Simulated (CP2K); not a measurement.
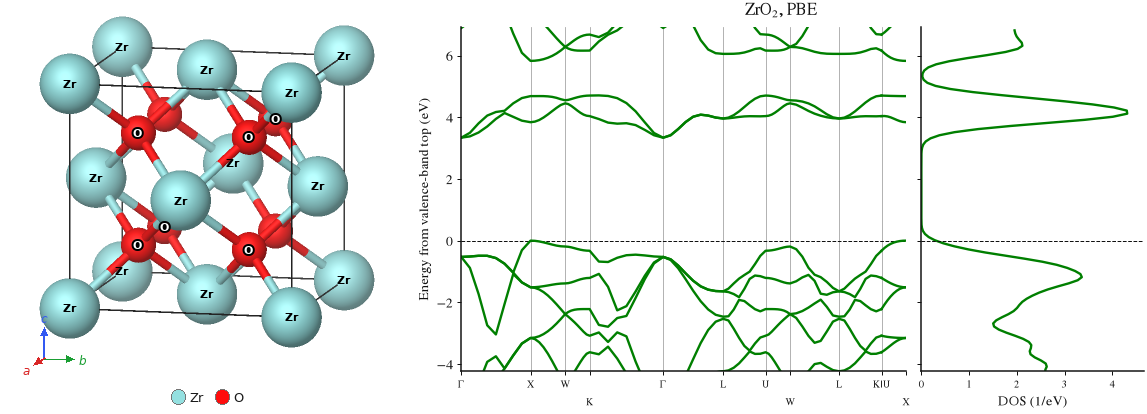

Band structure and density of states, beside the structure. Energies are counted from the top of the valence band. The DOS curve is built from the levels of the k mesh with Gaussians 0.55 eV wide, which also blur the band edges; ripples of that width can come from the mesh.

System: fluorite-type ZrO₂, space group Fm-3m (No. 225), 3 atoms in the primitive cell; cubic a = 5.090 Å.

Computed with CP2K 2026.2: PBE, GTH_POTENTIALS Zr GTH-PBE-q12, O GTH-PBE-q6; DZVP-MOLOPT-SR-GTH basis, no spin polarisation, no spin-orbit coupling, 9×9×9 k mesh, Fermi-Dirac smearing of 0.05 eV.

> What does the band structure say about the gap?

A wide-gap semiconductor or insulator. The gap along this path is 3.34 eV and indirect, from the valence-band top at X to the conduction-band bottom at Γ; the smallest direct gap is 3.84 eV, at X.

> What are the direct gaps at Γ, U and W?

The direct gaps are 3.87 eV at Γ, 4.37 eV at U and 4.64 eV at W.

> How much do the top valence band and the lowest conduction band disperse along the path?

The top valence band spans 1.6 eV and the lowest conduction band 1.1 eV.

> Where is the tallest peak of the filled states in the window?

Within the window shown, the tallest peak of the filled states lies 1.2 eV under the valence-band top, at about 3.4 states per eV and cell.

The basis of atomic orbitals isn't converged, which shifts gaps and empty levels. LDA, GGA and most meta-GGA functionals understate gaps. The cell is at 4 GPa in this functional and basis. The usual form of ZrO2 is monoclinic (baddeleyite).

The PBE band structure behind this (3 atoms in its input) took 66 s of wall time on one thread of Arm Neoverse V2. Command: `OMP_NUM_THREADS=1 cp2k.psmp -i zro2_bands.inp -o zro2_bands.out`. The host was shared with other jobs, which can slow a run.
